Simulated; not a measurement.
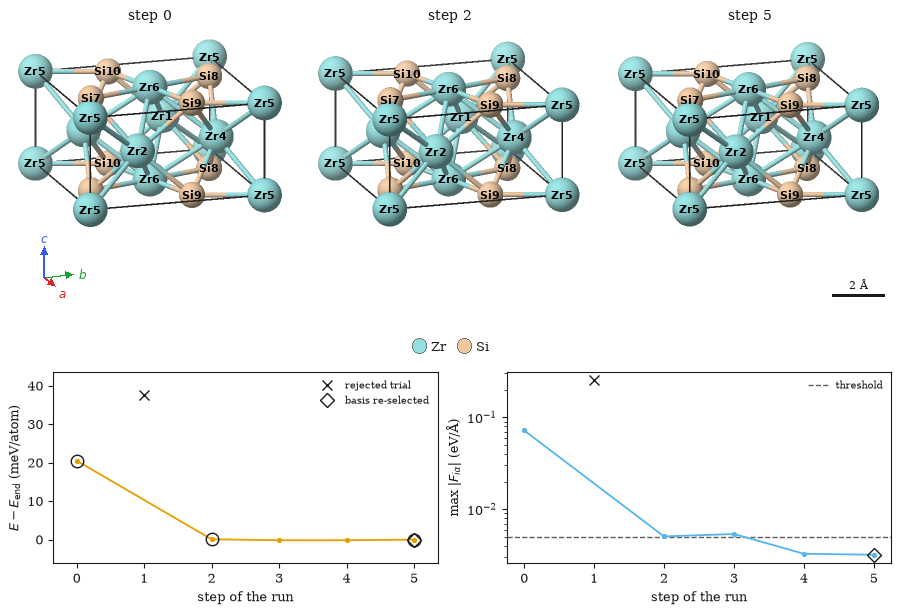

Frames of a relaxation of solid Zr3Si2 (set up in P4/mbm), marked on the history of the run. The picture is a ball-and-stick view of the cell of the calculation, seen slightly off an axis.

These are results of an electronic-structure code, DFT LDA, scalar-relativistic, plane waves, PAW, not measurements.

Input file:
```yaml
crystal:
  lattice:
    - [7.10277134, 0.0, 0.0]
    - [0.0, 7.10277134, 0.0]
    - [0.0, 0.0, 3.71373656]
  atoms:
    - { symbol: Zr, position: [0.17407467, 0.67407467, 0.5] }
    - { symbol: Zr, position: [0.82592533, 0.32592533, 0.5] }
    - { symbol: Zr, position: [0.32592533, 0.17407467, 0.5] }
    - { symbol: Zr, position: [0.67407467, 0.82592533, 0.5] }
    - { symbol: Zr, position: [0.0, 0.0, 0.0] }
    - { symbol: Zr, position: [0.5, 0.5, 0.0] }
    - { symbol: Si, position: [0.62185435, 0.12185435, 0.0] }
    - { symbol: Si, position: [0.37814565, 0.87814565, 0.0] }
    - { symbol: Si, position: [0.87814565, 0.62185435, 0.0] }
    - { symbol: Si, position: [0.12185435, 0.37814565, 0.0] }
basis:
  ecutwfc: 420
kpoints:
  mp_grid: { grid: [6, 6, 10] }
hamiltonian:
  xc: lda
scf:
  occupations: { method: gaussian, width: 0.1 }
output:
  forces: true
  stress: true
  eigenvalues: true
  write_density: true
  write_potential: true
  elf: true
  volumetric_format: npy
relax:
  adjacent_minimum: "off"
  f_tol: 0.005
  max_steps: 80
  cell: { stress_tol: 0.05 }
```

Run as
```bash
dft run input.yaml --threads 4 --pin off --max-ram 12288MiB --backend cpu --events-out ev --progress --plain --runs-dir out
```

**Describe the path.**

The largest moves relative to the cell, 0.008 Å, are those of Zr1, Zr2, Zr3 and Zr4. Zr2 goes along [−1 −1 0]. By element the largest moves are Zr 0.008 Å, Si 0.004 Å. The volume changes by −4.9 %, with a = b 7.103 → 7.020 Å (−1.2 %), c 3.714 → 3.616 Å (−2.6 %). Among the contacts that change: Zr1–Si8 2.766 → 2.706 Å, Zr1–Zr5 3.215 → 3.160 Å, Zr1–Si10 2.829 → 2.785 Å, Zr5–Si10 2.822 → 2.787 Å. The space group stays P4/mbm (No. 127). The energy falls by 20.5 meV per atom in 3 accepted moves (5 points after the start). The largest force component goes from 0.072 to 0.0032 eV/Å. Pressure: −6.62 GPa at the start and −0.01 GPa at the end. The line search rejected the trial step at point 1 of the run, counted from 0. The SCF was repeated once at an unchanged geometry on a basis and grid sized afresh for the cell, which shifted the energy by 0.2 meV per atom at most. Cost: 54 s on 4 threads of Oxide Virtual Turin-like Processor (Zen 5), with other jobs on the host, peak memory 0.93 GiB. Energy changes below include the shifts from bases selected anew. From step 0 to 2: volume −4.4 %, energy −20.4 meV per atom. From step 2 to 5: volume −0.5 %, energy −0.1 meV per atom.

```json
{"step": "0", "E − E(0), meV/atom": "0.00", "largest force component, eV/Å": "0.0720", "pressure, GPa": "-6.62", "volume, Å³/atom": "18.736", "note": ""}
{"step": "1", "E − E(0), meV/atom": "17.08", "largest force component, eV/Å": "0.2517", "pressure, GPa": "11.06", "volume, Å³/atom": "16.700", "note": "rejected"}
{"step": "2", "E − E(0), meV/atom": "-20.44", "largest force component, eV/Å": "0.0051", "pressure, GPa": "-0.75", "volume, Å³/atom": "17.909", "note": ""}
{"step": "3", "E − E(0), meV/atom": "-20.69", "largest force component, eV/Å": "0.0054", "pressure, GPa": "0.01", "volume, Å³/atom": "17.814", "note": ""}
{"step": "4", "E − E(0), meV/atom": "-20.69", "largest force component, eV/Å": "0.0033", "pressure, GPa": "0.00", "volume, Å³/atom": "17.816", "note": ""}
{"step": "5", "E − E(0), meV/atom": "-20.53", "largest force component, eV/Å": "0.0032", "pressure, GPa": "-0.01", "volume, Å³/atom": "17.816", "note": "same geometry, new basis"}
```
